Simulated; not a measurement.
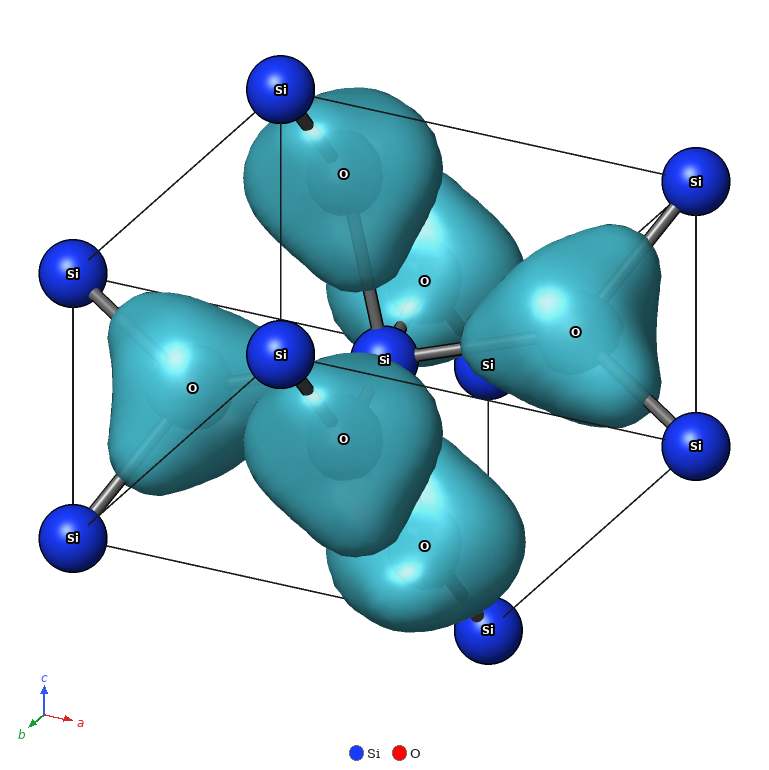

*SiO$_{2}$. Isosurface of the electron localisation function at 0.7 (cyan), seen at an oblique angle. Core shells and regions of very low density are left out. Sticks mark near contacts.*

Space group P4₂/mnm; a structure from a database of computed crystals, not necessarily the ambient phase; computed pressure about −10 GPa in this cell.

Theory: Kohn-Sham DFT of a periodic cell, r2SCAN, built-in PAW.

Core electrons are frozen (PAW), and the valence fields are smoothed inside the atomic spheres.

```xyz
6
Lattice="4.2332 0.0000 0.0000 0.0000 4.2332 0.0000 0.0000 0.0000 2.6935" Properties=species:S:1:pos:R:3 pbc="T T T"
Si    0.0000    0.0000    0.0000
Si    2.1166    2.1166    1.3467
O     3.4155    0.8177    1.3467
O     1.2989    1.2989    0.0000
O     0.8177    3.4155    1.3467
O     2.9343    2.9343    0.0000
```

What do the ELF domains correspond to?

Answer. At this value the surface marks out four regions on O in which the atom's valence shell and bonds are merged, counted in one cell of 6 atoms. Regions shared between cells count once. Profiles from the grid: Si–O (1.78 Å): the ELF peaks at about 0.85 between the atoms. Si–O (1.84 Å): the ELF peaks at about 0.85 between the atoms.

Time and hardware: the run behind this (6 atoms in its input) needed 13 s of wall time on 2 threads of Intel Xeon Platinum 8488C (Sapphire Rapids), with a peak memory of 0.52 GiB. Launch command: `dft run input.yaml --threads 2 --pin off --max-ram 5632MiB --backend cpu --events-out ev --progress --plain --runs-dir out`. The host was shared, and the program was a development build.
